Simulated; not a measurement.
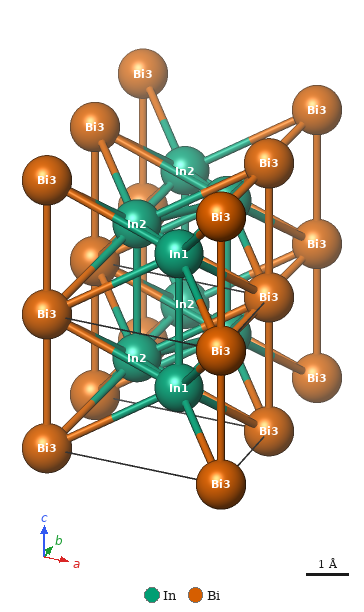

Reference structure: a symmetric starting cell of In$_{2}$Bi. A ball-and-stick model of the cell of the calculation, repeated 1 × 2 × 2 with one cell outlined, seen slightly off an axis.

These are results of DFT PBEsol, scalar-relativistic, plane waves, PAW, not measurements. Settings: plane-wave cutoff 420 eV; k-point mesh 9 × 9 × 12; occupations gaussian; smearing width 0.1 eV; no spin polarisation.

Change: The cell is strained by +7.9 % along c and −1.1 % across it (volume +5.6 %), the atoms keeping their fractional coordinates. No relaxation follows. The starting cell wasn't computed here and needn't be at equilibrium, so pressure and forces aren't due to the change alone.

What is the effect?

The pressure is −4.1 GPa (not all of it need come from the change, since the unchanged cell can be under pressure at this level too). The principal stresses (compression positive) are −5.5 GPa along c and −3.4 GPa across it. All forces vanish by symmetry. Among the bonded contacts that change: In–In 3.308 → 3.571 Å, Bi–Bi 3.308 → 3.571 Å, In–In 3.240 → 3.205 Å, Bi–In 3.638 → 3.669 Å. The space group stays P6/mmm (No. 191).

The changed structure in the same view:

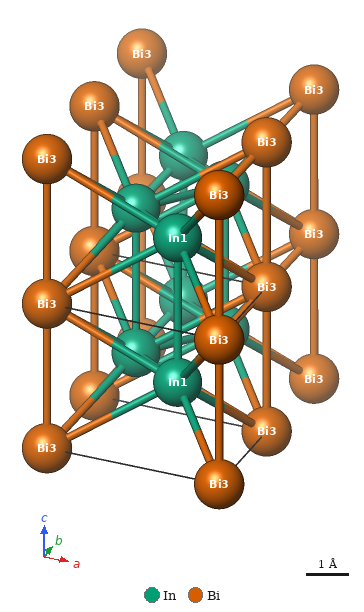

The PBEsol single point behind this (3 atoms in its input) took 9 s of wall time on one thread (processor not recorded). The program was a development build.
